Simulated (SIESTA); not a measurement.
System: SnO₂ (space group Pnnm).

Method: DFT in numerical atomic orbitals with pseudopotentials, no spin polarisation; energies at scaled volumes of the given cell, shape and fractions fixed, counted from the fit's minimum, third-order Birch-Murnaghan fit (SIESTA 5.4.2). All runs: no spin polarisation.

k mesh 4×4×6; occupations Fermi–Dirac; smearing width 0.05 eV; potentials PseudoDojo 0.4 standard, converted to PSML, two zetas on semicore shells.

Describe the result: the pressure against volume, with one curve for each functional. The cases: PBEsol; LDA.

The fitted equilibrium volumes, smallest first, are LDA 12.178, PBEsol 12.531 Å³/atom. The fitted bulk moduli, smallest first, are PBEsol 186.6, LDA 203.6 GPa. For PBEsol, the pressure falls from 12.48 GPa at volume 11.83 Å³/atom to −9.98 GPa at 13.34 Å³/atom, and changes sign near 12.53 Å³/atom. For LDA, the pressure falls from 6.34 GPa at volume 11.83 Å³/atom to −14.64 GPa at 13.34 Å³/atom, and changes sign near 12.18 Å³/atom.

PBEsol:
| volume (Å³/atom) | pressure (GPa) |
| --- | --- |
| 11.83 | 12.48 |
| 12.08 | 7.44 |
| 12.33 | 3.13 |
| 12.59 | −0.80 |
| 12.84 | −4.26 |
| 13.09 | −7.25 |
| 13.34 | −9.98 |

LDA:
| volume (Å³/atom) | pressure (GPa) |
| --- | --- |
| 11.83 | 6.34 |
| 12.08 | 1.63 |
| 12.33 | −2.52 |
| 12.59 | −6.18 |
| 12.84 | −9.36 |
| 13.09 | −12.15 |
| 13.34 | −14.64 |

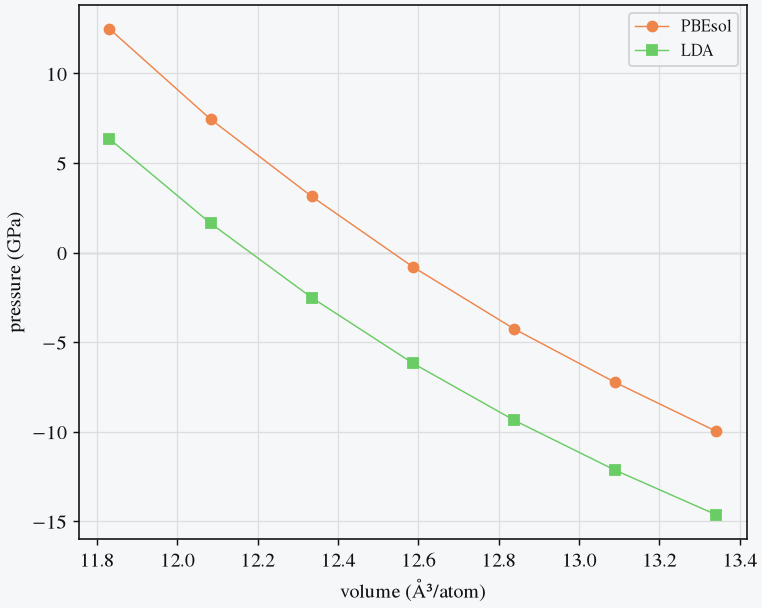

Caveats: mulliken charges of long orbitals; the atomic fractions, and in a volume scan the shape, are frozen while scaling, which makes layered, chain and framework solids too stiff.

Wall times with 6 atoms in the input: LDA single point (7 runs), 1.9 to 2.3 min each; PBEsol single point (7 runs), 2 to 2.4 min each; LDA equation of state, 15 min; PBEsol equation of state, 15 min. They ran on one thread of Arm Neoverse V2. Each time covers all that its run computed. The hosts were shared with other jobs, which can slow a run.
